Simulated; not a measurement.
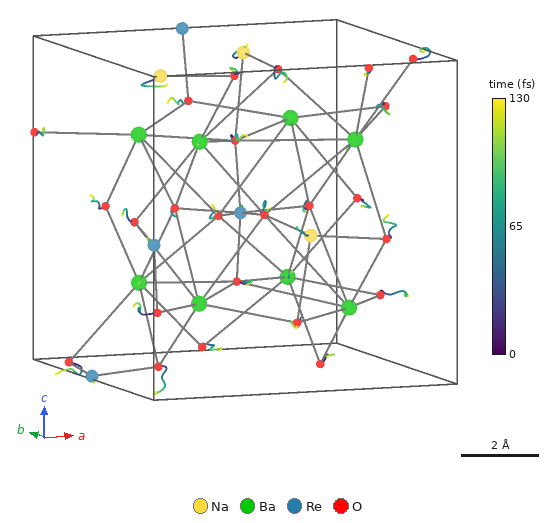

A Born-Oppenheimer molecular dynamics run of Ba2NaReO6 with a Na vacancy (39 atoms in the cell), 130 fs long. It starts from the last geometry of an earlier run, with fresh velocities. Lines trace each atom's path, coloured by time; spheres stand at the starting positions. Seen slightly off an axis in the simulation cell.

The calculation used an electronic-structure code, DFT r2SCAN, scalar-relativistic, plane waves, PAW. Set-up: plane-wave cutoff 500 eV; k-point mesh 1 × 1 × 1; Fermi-Dirac smearing 0.05 eV; low-accuracy preset; Langevin thermostat (NVT); set temperature 800 K; time step 1 fs; friction 0.005 per fs.

Input file:
```yaml
accuracy: low
crystal:
  lattice:
    - [8.589732, 0.0, 0.0]
    - [0.0, 8.589732, 0.0]
    - [0.0, 0.0, 8.589732]
  atoms:
    - { symbol: Na, position: [0.02638014, 0.01063545, -0.00027695] }
    - { symbol: Ba, position: [0.74752029, 0.74748746, 0.7408594] }
    - { symbol: Ba, position: [0.2515385, 0.25762401, 0.2532027] }
    - { symbol: Re, position: [0.48421092, 0.4999577, 0.49209694] }
    - { symbol: O, position: [0.4865514, 0.54951272, 0.70850117] }
    - { symbol: O, position: [0.49885235, 0.71910032, 0.45447407] }
    - { symbol: O, position: [0.47234099, 0.27013524, 0.51513797] }
    - { symbol: O, position: [0.26475579, 0.49119342, 0.51837032] }
    - { symbol: O, position: [0.47041006, 0.49563499, 0.28056918] }
    - { symbol: O, position: [0.69851261, 0.46804313, 0.50717153] }
    - { symbol: Na, position: [0.50005171, 0.51664822, -0.0152799] }
    - { symbol: Ba, position: [0.25422972, 0.2584546, 0.75367336] }
    - { symbol: Ba, position: [0.74404738, 0.76255546, 0.24770065] }
    - { symbol: Re, position: [0.00147517, 0.00170684, 0.47908228] }
    - { symbol: O, position: [0.00019412, -0.01009867, 0.70360394] }
    - { symbol: O, position: [0.02455564, 0.22156482, 0.52101031] }
    - { symbol: O, position: [-0.01471421, 0.79251818, 0.47517156] }
    - { symbol: O, position: [0.78155436, 0.03690844, 0.45448449] }
    - { symbol: O, position: [0.02391516, 0.0301907, 0.26524127] }
    - { symbol: O, position: [0.23024007, -0.01948563, 0.46463191] }
    - { symbol: Na, position: [0.52145219, 0.00972405, 0.4816705] }
    - { symbol: Ba, position: [0.25204896, 0.75680104, 0.25485981] }
    - { symbol: Ba, position: [0.76406263, 0.25053388, 0.73658134] }
    - { symbol: Re, position: [0.002436, 0.51921986, 0.00890969] }
    - { symbol: O, position: [-0.05771675, 0.49348987, 0.21528185] }
    - { symbol: O, position: [0.00954366, 0.72884707, 0.02483793] }
    - { symbol: O, position: [-0.02610888, 0.30021908, -0.03155329] }
    - { symbol: O, position: [0.76020887, 0.53247834, 0.00657019] }
    - { symbol: O, position: [-0.01892943, 0.54818099, 0.79050765] }
    - { symbol: O, position: [0.21040212, 0.49067939, 0.03099754] }
    - { symbol: Ba, position: [0.7417216, 0.24704521, 0.21777214] }
    - { symbol: Ba, position: [0.25101171, 0.75740963, 0.71251778] }
    - { symbol: Re, position: [0.49052415, -0.00081357, -0.00145187] }
    - { symbol: O, position: [0.49089208, 0.04613195, 0.20896794] }
    - { symbol: O, position: [0.50124172, 0.2311751, -0.03062038] }
    - { symbol: O, position: [0.47264003, 0.78907589, 0.0407726] }
    - { symbol: O, position: [0.26910415, 0.00807742, -0.01177616] }
    - { symbol: O, position: [0.49286171, -0.04586659, 0.78031774] }
    - { symbol: O, position: [0.70957423, 0.00089853, -0.00887954] }
basis:
  ecutwfc: 500.0
kpoints:
  mp_grid: { grid: [1, 1, 1] }
hamiltonian:
  xc: r2scan
scf:
  occupations: { method: fermi_dirac, width: 0.05 }
  lower_state_search: "off"
md:
  timestep: 1
  n_steps: 130
  ensemble: nvt_langevin
  temperature: 800.0
  initial_velocities: maxwell_boltzmann
  seed: 866095
  friction: 0.005
```

Run as
```bash
dft run input.yaml --threads 4 --pin off --max-ram 10240MiB --backend cpu --events-out ev --progress --plain --runs-dir out
```

Q: How do the atoms move?

A: Root-mean-square distances from the starting positions over the second half, with the common drift of all atoms taken out: O 0.42 Å, Na 0.38 Å, Ba 0.29 Å, Re 0.18 Å. The run lasts only 130 fs, too short to tell vibration from diffusion. The mean temperature in the second half is 651 K (standard deviation 36 K). The potential energy in the second half lies on average 31.0 meV per atom above the first frame.

Limits of the set-up: the cell has an odd number of electrons but was run without spin polarisation; the program's low-accuracy preset was used.

Cost: 31 min on 4 threads of Arm Neoverse V1, with other jobs on the host, peak memory 1.3 GiB.
